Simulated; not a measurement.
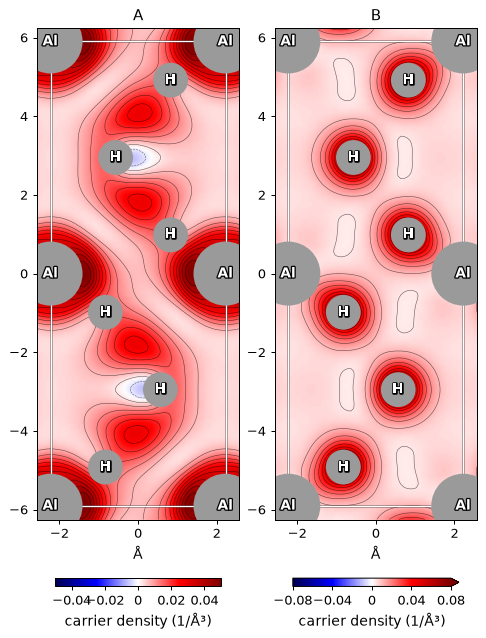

AlH3, doped once with holes and once with electrons (0.2 e in the calculation's cell of 8 atoms, uniform background, atoms fixed). Each panel shows the carrier's density (positive where it sits) on the (100) plane of the conventional cell; grey discs cover the cores. Cores are masked to 0.8 Å (Al) and 0.4 Å (H).

Space group R-3c.

Level of theory: DFT PBE, scalar-relativistic, plane waves, PAW.

> Tell the hole from the electron.

A is the electron: outside the cores it is densest at the edge of the masked core of Al; it divides as H about 75 % and Al about 25 %. B is the hole: outside the cores it is densest at the edge of the masked core of H; it divides as H about 95 % and Al little. Shares are sums over atomic cells sized by the Bader volumes, which fill 15 % (Al) and 85 % (H) of the cell, so only an excess over these marks a preference; they are shares of the net change, screening included, and the band-edge orbitals themselves can be more concentrated.

Timing: 3 timed runs behind this (inputs of 8 atoms) took 33 s of wall time each, on 2 threads of Arm Neoverse V2. Launch command: `dft run input.yaml --threads 2 --pin off --max-ram 4096MiB --backend cpu --events-out ev --progress --plain --runs-dir out`. The hosts were shared, so the times are rough. The program was a development build.
